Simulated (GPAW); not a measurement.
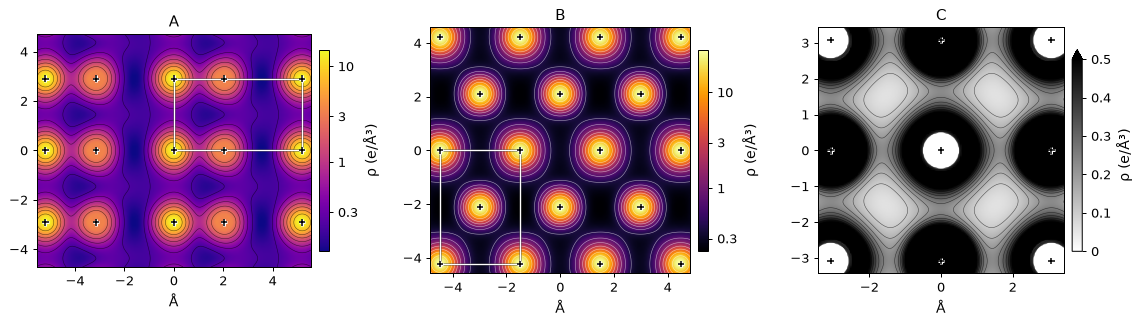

The valence pseudo-density of 3 systems, each on a plane through atoms (crosses mark nuclei in the plane).

The calculation used Kohn-Sham DFT of a periodic cell, PBE, GPAW PAW data sets (gpaw-data 1.2.1) (GPAW).

System 1: TaN, the (010) plane of the conventional cell. Space group P-62m; computed pressure about 5 GPa in this cell.

```yaml
crystal:
  lattice:
    - [5.19600, 0.00000, 0.00000]
    - [-2.59800, 4.49987, 0.00000]
    - [0.00000, 0.00000, 2.91100]
  atoms:
    - { symbol: Ta, position: [0.00000, 0.00000, 0.00000] }
    - { symbol: Ta, position: [0.66667, 0.33333, 0.50000] }
    - { symbol: Ta, position: [0.33333, 0.66667, 0.50000] }
    - { symbol: N, position: [0.00000, 0.39285, 0.00000] }
    - { symbol: N, position: [0.60715, 0.60715, 0.00000] }
    - { symbol: N, position: [0.39285, 0.00000, 0.00000] }
```

System 2: VRu, the (011̄) plane of the conventional cell. Space group Pm-3m; computed pressure about 5 GPa in this cell; spin-polarised.

```
Ru V
1.0
     2.99000    0.00000    0.00000
     0.00000    2.99000    0.00000
     0.00000    0.00000    2.99000
Ru V
1 1
Direct
  0.00000 0.00000 0.00000
  0.50000 0.50000 0.50000
```

System 3: InTe, the (010) plane of the conventional cell. Space group Fm-3m; computed pressure about 3 GPa in this cell.

```
CELL_PARAMETERS angstrom
6.16000 0.00000 0.00000
0.00000 6.16000 0.00000
0.00000 0.00000 6.16000
ATOMIC_POSITIONS crystal
Te 0.50000 0.00000 0.00000
Te 0.00000 0.50000 0.00000
Te 0.00000 0.00000 0.50000
Te 0.50000 0.50000 0.50000
In 0.00000 0.00000 0.00000
In 0.50000 0.50000 0.00000
In 0.50000 0.00000 0.50000
In 0.00000 0.50000 0.50000
```

Which map belongs to which system?

Panel A is system 1, TaN: the plane holds Ta and N. Ta–N (2.04 Å): ρ at the midpoint is about 0.84 e/Å³. Panel B is system 2, VRu: the plane holds Ru and V. V–Ru (2.59 Å): ρ at the midpoint is about 0.38 e/Å³. Panel C is system 3, InTe: the plane holds Te and In. In–Te (3.08 Å): the density is about 0.24 e/Å³ at the midpoint.

Time and hardware: 3 timed runs behind this (PBE single point; inputs of 2 to 6 atoms) needed 24 s to 2.2 min of wall time each, on one thread of various Arm Neoverse and Intel Xeon processors. The hosts were shared, so the times are rough.
